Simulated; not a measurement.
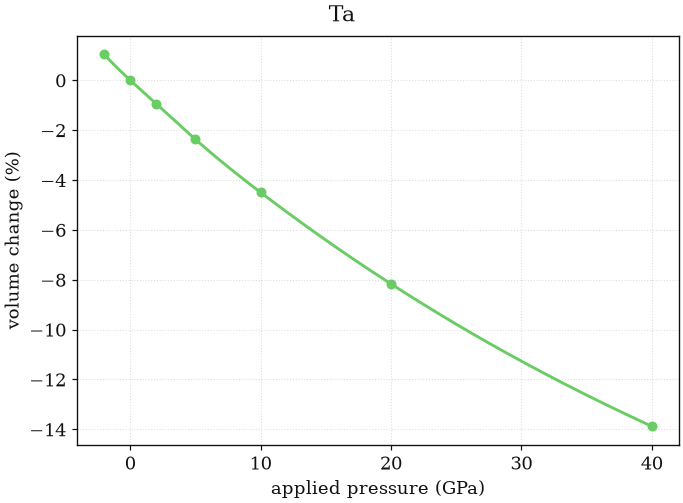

Plotted: volume change against applied pressure for Ta, space group Im-3m (No. 229).

Starting cell:
```yaml
crystal:
  lattice:
    - [-1.65230, 1.65230, 1.65230]
    - [1.65230, -1.65230, 1.65230]
    - [1.65230, 1.65230, -1.65230]
  atoms:
    - { symbol: Ta, position: [0.00000, 0.00000, 0.00000] }
```

How it was computed, with an electronic-structure code: volume, enthalpy and cell of a crystal along a series of hydrostatic pressures at zero temperature, keeping its symmetry; changes are against the given cell; the k mesh follows the cell and the gap; plane waves with PAW datasets, Γ-centred k mesh; energies extrapolated to zero smearing. Level: r2SCAN, no spin polarisation.

wave cutoff 500 eV; occupations Gaussian; k mesh at zero pressure 18×18×18; smearing width at zero pressure 0.1 eV.

From this curve and the settings, what does the calculation give for the change of a and enthalpy change at the same points?

The change of a falls from 0.34 % at applied pressure −2 GPa to −4.86 % at 40 GPa. The enthalpy change rises from −0.23 eV/atom at applied pressure −2 GPa to 4.16 eV/atom at 40 GPa.

```
applied pressure (GPa)  change of a (%)  enthalpy change (eV/atom)
                    -2             0.34                      -0.23
                     0             0.00                       0.00
                     2            -0.31                       0.22
                     5            -0.79                       0.56
                    10            -1.52                       1.10
                    20            -2.80                       2.15
                    40            -4.86                       4.16
```

Run times: 7 timed runs behind this took 12 to 24 s of wall time each (median 22 s), on one thread of Arm Neoverse V1. For example: r2SCAN cell relaxation, 24 s. Launch command: `dft run input.yaml --threads 1 --pin off --max-ram 2560MiB --backend cpu --events-out ev --progress --plain --runs-dir out`. The hosts were shared with other jobs. The program was a development build.
